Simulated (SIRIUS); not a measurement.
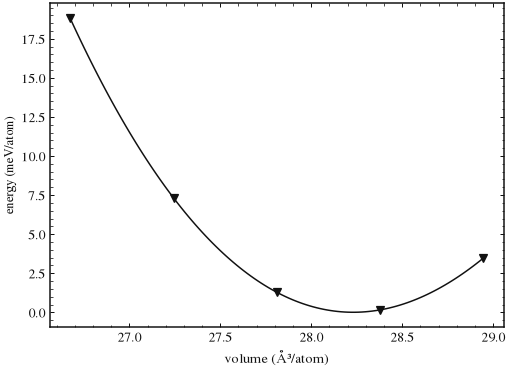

The figure shows the energy against volume.

Computed with SIRIUS 7.12.0: all-electron LAPW DFT, no spin polarisation; energies at scaled volumes of the given cell, shape and fractions fixed, counted from the fit's minimum, third-order Birch-Murnaghan fit. Level: PBEsol.

> For which of these solids was it computed?
A. CdS, P6_3mc (No. 186)
B. PbS, P-6m2 (No. 187)
C. Al₂Au, Fm-3m (No. 225)
D. Bi₂Se₃, R-3m (No. 166)

D, Bi₂Se₃: energy from 0.12 meV/atom to 18.82 meV/atom, V0 28.23 Å³/atom, B0 63.9 GPa. The others give: CdS, energy from 0.14 meV/atom to 25.03 meV/atom, V0 24.69 Å³/atom, B0 61.1 GPa; PbS, energy from 0.15 meV/atom to 54.58 meV/atom, V0 25.93 Å³/atom, B0 55.5 GPa; Al₂Au, energy from 0.02 meV/atom to 26.37 meV/atom, V0 18 Å³/atom, B0 114 GPa.

For Al₂Au, limits of the calculation: spin-orbit coupling left out, heavy elements.

For Bi₂Se₃, limits of the calculation: spin-orbit coupling left out, heavy elements; the atomic fractions, and in a volume scan the shape, are frozen while scaling, which makes layered, chain and framework solids too stiff.

For CdS, limits of the calculation: the atomic fractions, and in a volume scan the shape, are frozen while scaling, which makes layered, chain and framework solids too stiff.

For PbS, limits of the calculation: spin-orbit coupling left out, heavy elements; the atomic fractions, and in a volume scan the shape, are frozen while scaling, which makes layered, chain and framework solids too stiff.

Timing: 4 timed runs behind this (PBEsol equation of state; inputs of 2 to 5 atoms) needed 9.5 to 80 min of wall time each, on 1 to 2 threads of various Arm Neoverse and Intel Xeon processors. The hosts were shared with other jobs.
